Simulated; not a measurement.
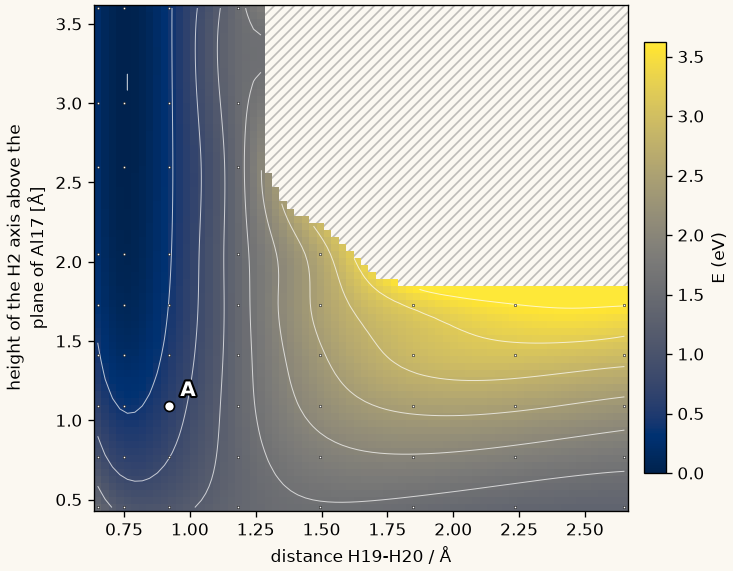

H₂ on an Al(101) slab cut from the P6_3/mmc phase, its upper half relaxed before the scan (18 atoms of substrate and one adsorbate in a 2 × 1 cell). H2 lies flat over one site of a rigid substrate while its bond length and height are varied; it sits over a hollow site, heights counted from the top plane, its axis along the second surface vector. The first coordinate is: distance H19-H20; the second: height of the H2 axis above the plane of Al17. The grid has 8 × 9 points. At 15 points there is no value (left out: too close to the surface, or the stretched molecule far from it). Points are written as (first, second). Energies: eV, counted from the lowest grid point. The calculation used an electronic-structure code, DFT PBE, scalar-relativistic, plane waves, PAW. Settings: cutoff 420 eV, k-mesh 5×3×1, gaussian smearing 0.1 eV, no spin polarisation.

Drawn: a smooth colour map with a few white contour lines, dots at the grid points, hatched blanks where no value was computed, the point A. Between grid points the surface is interpolated.

**Is A at rest? If not, where is it pushed?**

A, at (0.919 Å, 1.09 Å), is not a stationary point. The computed force is 2.6 eV for each Å towards smaller values of distance H19-H20 and 0.49 eV for each Å towards larger values of the second coordinate.

PAW datasets: the set soft_1.

Run time: the run behind this (20 atoms in its input) took 68 min of wall time on one thread of Arm Neoverse V1. Launch command: `dft run input.yaml --threads 1 --pin off --max-ram 3072MiB --backend cpu --events-out ev --progress --plain --runs-dir out`. The host was shared, so the time is rough. The program was a development build.
